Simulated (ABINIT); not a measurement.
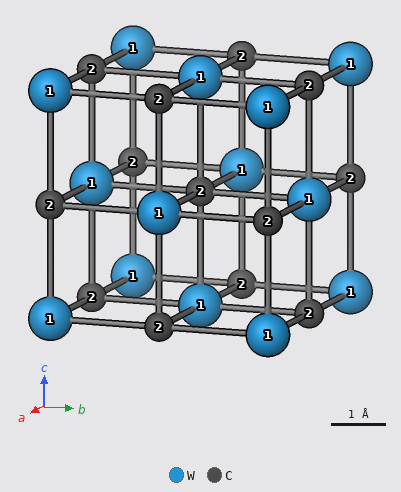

Figure 1. The input geometry (ball-and-stick view of the cell 4 times as large as that of the calculation, set on its symmetry axes, seen slightly off an axis; atoms are numbered from 1 in the order of the input). An atom can appear more than once, as a periodic image.

**WC: optical-spectrum calculation (part 1 of 2)**

System: WC (Fm-3m, 2 atoms in the cell).
Method: Kohn-Sham DFT of a periodic cell, PBEsol, PseudoDojo NC SR PBEsol v0.4.1 standard, no spin polarisation (ABINIT 10.8.3).

The structure derives from a Materials Project entry.

### The program's output
```
.Version 10.8.3 of ABINIT
 DATASET    1 : space group Fm -3 m (#225); Bravais cF (face-center cubic)
================================================================================
 Values of the parameters that define the memory need for DATASET  1.
     intxc =       0    ionmov =       0      iscf =       7    lmnmax =       8
     lnmax =       8     mgfft =      36  mpssoang =       4    mqgrid =    3001
     natom =       2  nloc_mem =       1    nspden =       1   nspinor =       1
    nsppol =       1      nsym =      48    n1xccc =    2501    ntypat =       2
    occopt =       3   xclevel =       2
       mpw =        1762          nfft =       46656          nkpt =          28
================================================================================
================================================================================

 DATASET    2 : space group Fm -3 m (#225); Bravais cF (face-center cubic)
================================================================================
 Values of the parameters that define the memory need for DATASET  2.
     intxc =       0    ionmov =       0      iscf =      -3    lmnmax =       8
     lnmax =       8     mgfft =      36  mpssoang =       4    mqgrid =    3001
     natom =       2  nloc_mem =       1    nspden =       1   nspinor =       1
    nsppol =       1      nsym =      48    n1xccc =    2501    ntypat =       2
    occopt =       3   xclevel =       2
       mpw =        1762          nfft =       46656          nkpt =          28
================================================================================
================================================================================

 DATASET    3 : space group Fm -3 m (#225); Bravais cF (face-center cubic)
================================================================================
 Values of the parameters that define the memory need for DATASET  3.
     intxc =       0    ionmov =       0      iscf =       7    lmnmax =       8
     lnmax =       8     mgfft =      36  mpssoang =       4    mqgrid =    3001
     natom =       2  nloc_mem =       1    nspden =       1   nspinor =       1
    nsppol =       1      nsym =      48    n1xccc =    2501    ntypat =       2
    occopt =       3   xclevel =       2
       mpw =        1762          nfft =       46656          nkpt =          28
================================================================================
================================================================================

--------------------------------------------------------------------------------
------------- Echo of variables that govern the present computation ------------
--------------------------------------------------------------------------------
 -outvars: echo values of preprocessed input variables --------
            acell      1.8897261259E+00  1.8897261259E+00  1.8897261259E+00 Bohr
              amu      1.83850000E+02  1.20110000E+01
          chkprim           0
      chksymtnons           0
             ecut      4.10000000E+01 Hartree
           ecutsm      5.00000000E-01 Hartree
           getden1          0
           getden2          1
           getden3          0
           getwfk1          0
           getwfk2          0
           getwfk3          2
             iscf1          7
             iscf2         -3
             iscf3          7
              ixc     -116133
           jdtset        1    2    3
         kptrlatt        6   -6    6     -6    6    6     -6   -6    6
          kptrlen      4.93063431E+01
            natom           2
            nband1         13
            nband2         19
            nband3         15
           nbdbuf1          0
           nbdbuf2          4
           nbdbuf3          0
           ndtset           3
            ngfft          36      36      36
             nkpt          28
            nstep1         80
            nstep2        120
            nstep3         80
             nsym          48
           ntypat           2
           occopt           3
        optdriver1          0
        optdriver2          0
        optdriver3          8
           prtden1          1
           prtden2          0
           prtden3          1
        prtebands           0
           prteig           0
           prtevk1          0
           prtevk2          0
           prtevk3          1
            prtwf1          0
            prtwf2          1
            prtwf3          1
            rprim      0.0000000000E+00  2.1743160900E+00  2.1743160900E+00
                       2.1743160900E+00  0.0000000000E+00  2.1743160900E+00
                       2.1743160900E+00  2.1743160900E+00  0.0000000000E+00
           shiftk      5.00000000E-01  5.00000000E-01  5.00000000E-01
          spgroup         225
           tolsym      1.00000000E-06
           tolvrs1     1.00000000E-12
           tolvrs2     0.00000000E+00
           tolvrs3     0.00000000E+00
           tolwfr1     0.00000000E+00
           tolwfr2     1.00000000E-12
           tolwfr3     0.00000000E+00
           tsmear      1.83747000E-03 Hartree
            typat      1  2
         wfk_task1          0
         wfk_task2          0
         wfk_task3          7
           xangst      0.0000000000E+00  0.0000000000E+00  0.0000000000E+00
                       2.1743160900E+00  2.1743160900E+00  2.1743160900E+00
            xcart      0.0000000000E+00  0.0000000000E+00  0.0000000000E+00
                       4.1088619213E+00  4.1088619213E+00  4.1088619213E+00
             xred      0.0000000000E+00  0.0000000000E+00  0.0000000000E+00
                       5.0000000000E-01  5.0000000000E-01  5.0000000000E-01
            znucl       74.00000    6.00000

================================================================================

 chkinp: Checking input parameters for consistency, jdtset=   1.

 chkinp: Checking input parameters for consistency, jdtset=   2.

 chkinp: Checking input parameters for consistency, jdtset=   3.

================================================================================
== DATASET  1 ==================================================================

--- !DatasetInfo
iteration_state: {dtset: 1, }
dimensions: {natom: 2, nkpt: 28, mband: 13, nsppol: 1, nspinor: 1, nspden: 1, mpw: 1762, }
cutoff_energies: {ecut:  41.0, pawecutdg:  -1.0, }
electrons: {nelect:   1.80000000E+01, charge:   0.00000000E+00, occopt:   3.00000000E+00, tsmear:   1.83747000E-03, }
meta: {optdriver: 0, ionmov: 0, optcell: 0, iscf: 7, paral_kgb: 0, }
...

 Real(R)+Recip(G) space primitive vectors, cartesian coordinates (Bohr,Bohr^-1):
 R(1)=  0.0000000  4.1088619  4.1088619  G(1)= -0.1216882  0.1216882  0.1216882
 R(2)=  4.1088619  0.0000000  4.1088619  G(2)=  0.1216882 -0.1216882  0.1216882
 R(3)=  4.1088619  4.1088619  0.0000000  G(3)=  0.1216882  0.1216882 -0.1216882
 Unit cell volume ucvol=  1.3873775E+02 bohr^3
 Angles (23,13,12)=  6.00000000E+01  6.00000000E+01  6.00000000E+01 degrees

 getcut: wavevector=  0.0000  0.0000  0.0000  ngfft=  36  36  36
         ecut(hartree)=     41.000   => boxcut(ratio)=   2.14936

--- Pseudopotential description ------------------------------------------------
- pspini: atom type   1  psp file is ./W.upf
  74.00000  14.00000  180301                  znucl, zion, pspdat
12 -116133 3 -1 1396                          pspcod,pspxc,lmax,lloc,mmax
     nproj     2     2     2     2

- pspini: atom type   2  psp file is ./C.upf
   6.00000   4.00000  180301                  znucl, zion, pspdat
12 -116133 1 -1 1248                          pspcod,pspxc,lmax,lloc,mmax
     nproj     2     2     0     0

   2.85529726E+02                                ecore*ucvol(ha*bohr**3)
--------------------------------------------------------------------------------

================================================================================

--- !BeginCycle
iteration_state: {dtset: 1, }
solver: {iscf: 7, nstep: 80, nline: 4, wfoptalg: 0, }
tolerances: {tolvrs: 1.00E-12, }
...

     iter   Etot(hartree)      deltaE(h)  residm     vres2
 ETOT  1  -81.644301495485    -8.164E+01 2.426E-01 8.876E+02
 ETOT  2  -81.541747289029     1.026E-01 4.675E-02 1.592E+03
 ETOT  3  -81.820577539724    -2.788E-01 7.295E-03 1.227E+00
 ETOT  4  -81.820814504906    -2.370E-04 6.229E-03 3.206E-01
 ETOT  5  -81.820823809801    -9.305E-06 2.054E-03 1.894E-01
 ETOT  6  -81.820855567651    -3.176E-05 3.958E-03 1.837E-02
 ETOT  7  -81.820859003832    -3.436E-06 7.546E-04 8.862E-05
 ETOT  8  -81.820859020560    -1.673E-08 1.256E-03 2.152E-07
 ETOT  9  -81.820859020586    -2.566E-11 4.428E-04 1.433E-08
 ETOT 10  -81.820859020590    -3.979E-12 5.736E-04 1.721E-11
 ETOT 11  -81.820859020589     4.547E-13 8.345E-04 2.150E-12
 ETOT 12  -81.820859020589     4.690E-13 3.503E-04 1.234E-14

 At SCF step   12       vres2   =  1.23E-14 < tolvrs=  1.00E-12 =>converged.

 Cartesian components of stress tensor (hartree/bohr^3)
  sigma(1 1)=  9.87344705E-06  sigma(3 2)=  0.00000000E+00
  sigma(2 2)=  9.87344705E-06  sigma(3 1)=  0.00000000E+00
  sigma(3 3)=  9.87344705E-06  sigma(2 1)=  0.00000000E+00

--- !ResultsGS
iteration_state: {dtset: 1, }
comment   : Summary of ground state results
lattice_vectors:
- [  0.0000000,   4.1088619,   4.1088619, ]
- [  4.1088619,   0.0000000,   4.1088619, ]
- [  4.1088619,   4.1088619,   0.0000000, ]
lattice_lengths: [   5.81081,    5.81081,    5.81081, ]
lattice_angles: [ 60.000,  60.000,  60.000, ] # degrees, (23, 13, 12)
lattice_volume:   1.3873775E+02
convergence: {deltae:  4.690E-13, res2:  1.234E-14, residm:  3.503E-04, diffor: null, }
etotal    :  -8.18208590E+01
entropy   :   0.00000000E+00
fermie    :   6.95400784E-01
cartesian_stress_tensor: # hartree/bohr^3
- [  9.87344705E-06,   0.00000000E+00,   0.00000000E+00, ]
- [  0.00000000E+00,   9.87344705E-06,   0.00000000E+00, ]
- [  0.00000000E+00,   0.00000000E+00,   9.87344705E-06, ]
pressure_GPa:  -2.9049E-01
xred      :
- [  0.0000E+00,   0.0000E+00,   0.0000E+00,  W]
- [  5.0000E-01,   5.0000E-01,   5.0000E-01,  C]
cartesian_forces: # hartree/bohr
- [ -0.00000000E+00,  -0.00000000E+00,  -0.00000000E+00, ]
- [ -0.00000000E+00,  -0.00000000E+00,  -0.00000000E+00, ]
force_length_stats: {min:   0.00000000E+00, max:   0.00000000E+00, mean:   0.00000000E+00, }
...

 Integrated electronic density in atomic spheres:
 ------------------------------------------------
 Atom  Sphere_radius  Integrated_density
    1        2.00000         10.20003105
    2        2.00000          4.16076028
================================================================================

 ----iterations are completed or convergence reached----

 Mean square residual over all n,k,spin=   19.491E-07; max=  35.028E-05
 reduced coordinates (array xred) for    2 atoms
       0.000000000000      0.000000000000      0.000000000000
       0.500000000000      0.500000000000      0.500000000000
 rms dE/dt=  0.0000E+00; max dE/dt=  0.0000E+00; dE/dt below (all hartree)
    1       0.000000000000      0.000000000000      0.000000000000
    2       0.000000000000      0.000000000000      0.000000000000

 cartesian coordinates (angstrom) at end:
    1      0.00000000000000     0.00000000000000     0.00000000000000
    2      2.17431609000000     2.17431609000000     2.17431609000000
```
